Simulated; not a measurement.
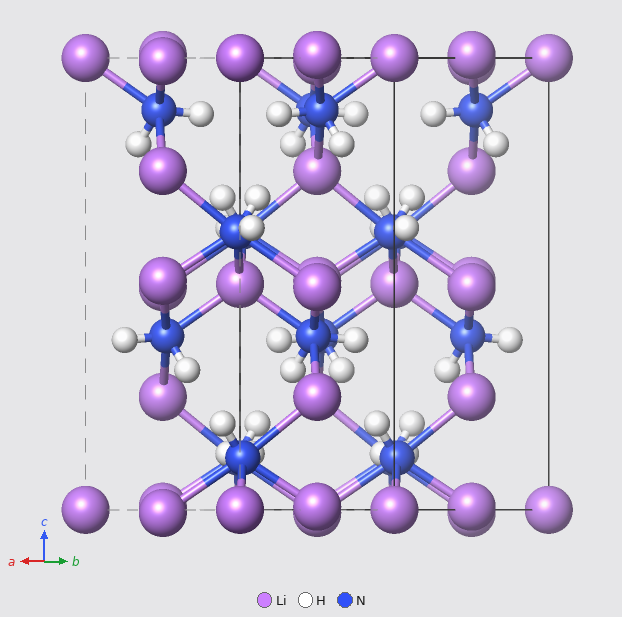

This ball-and-stick model is shown along [110]. 2×1×1 cells are drawn; the solid outline is the conventional unit cell.

Size of the cell: a = 5.021 Å, b = 5.021 Å, c = 10.388 Å, α = 90.00°, β = 90.00°, γ = 90.00°.

The composition is LiH$_{2}$N.

What kind of lattice is this?

Answer. Body-centred tetragonal.

Which atoms are bonded to Li?

Answer. Each Li has four N in a distorted tetrahedral arrangement at about 2.0 to 2.2 Å.

Which atoms are bonded to H?

Answer. One N at about 1.0 Å.

Describe the bonded network.

Answer. With all bonds counted the structure is a three-dimensional framework. Leaving out the bonds to Li, what remains is separate H2N groups.

Provenance: a structure listed in the Materials Project. This is the structure after a relaxation with the program, DFT, PBE, plane waves, PAW.

The PBE relaxation behind this (16 atoms in its input) took 12 s (wall time) on one NVIDIA H100 GPU, with 2 threads of AMD EPYC 7R13 (Zen 3). The host was shared, and the program was a development build.
